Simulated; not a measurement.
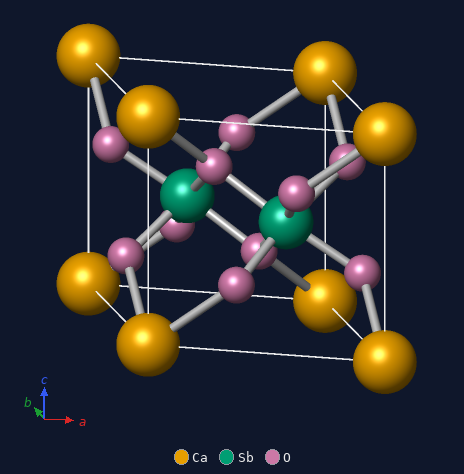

A ball-and-stick rendering, viewed slightly off an axis. Lines trace the edges of the conventional unit cell. Cell: a = 5.22 Å, b = 5.22 Å, c = 5.01 Å, α = 90.00°, β = 90.00°, γ = 120.00°.

Note that this is a measured structure from the Crystallography Open Database, scaled to 99.0 % of the listed volume, and that it hasn't been relaxed. A calculation with the program used it as input.

Question: Describe the crystal.

Answer: It has the composition CaSb$_{2}$O$_{6}$. Space group: P-31m (No. 162). Lattice: primitive hexagonal. Cell content: 1 Ca, 2 Sb, 6 O, that is 1 formula unit. Each Ca has six O in an octahedral arrangement at about 2.4 Å. Around each Sb lie six O in a distorted octahedral arrangement at about 2.0 Å. Around each O lie two Sb and one Ca (about 2.0 Å to Sb, 2.4 Å to Ca). Some metal-metal contacts may not be counted. With all bonds counted the structure is a three-dimensional framework. Leaving out the bonds to Ca, what remains is SbO3 layers parallel to (001).

Theory: DFT, PAW plane waves, r2SCAN. Numerical settings: wavefunction cutoff 500 eV, a 6×6×5 mesh of k-points, Gaussian smearing of 0.26 eV, no spin polarisation.

Question: What is the band gap, if any?

Answer: An insulator at this level, with a gap of 4.05 eV on the k-mesh.

Question: State the Bader charges by element.

Answer: Ca +1.69 e; Sb +3.13 e; O -1.33 e.

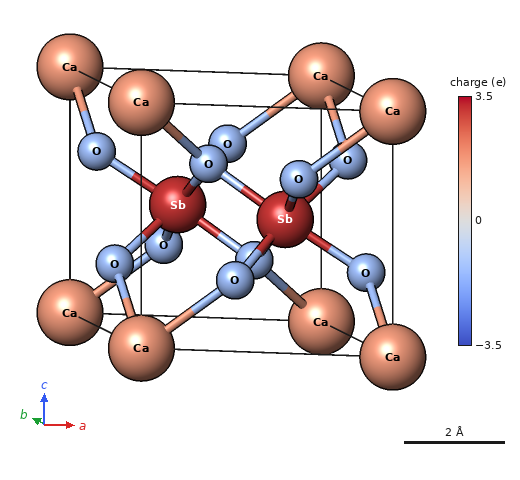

The atoms coloured by those charges. The run's cell of 9 atoms is drawn.

Question: Has the structure come to rest?

Answer: No. The largest force is 1.42 eV/Å, on O. The pressure is 8.1 GPa, so the cell would expand.

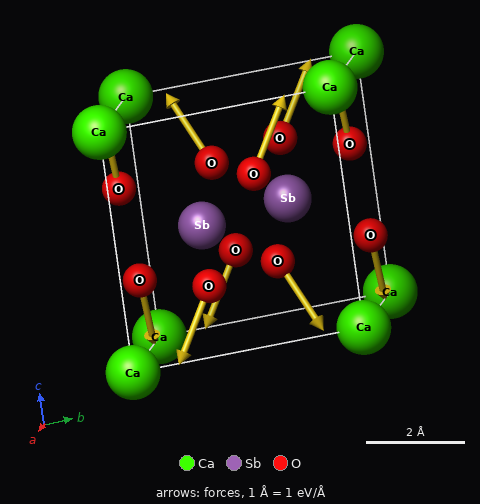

The forces as arrows. The run's cell of 9 atoms is drawn.

The run behind this (9 atoms in its input) took 1.7 min (wall time) on one thread (processor not recorded). The program was a development build.
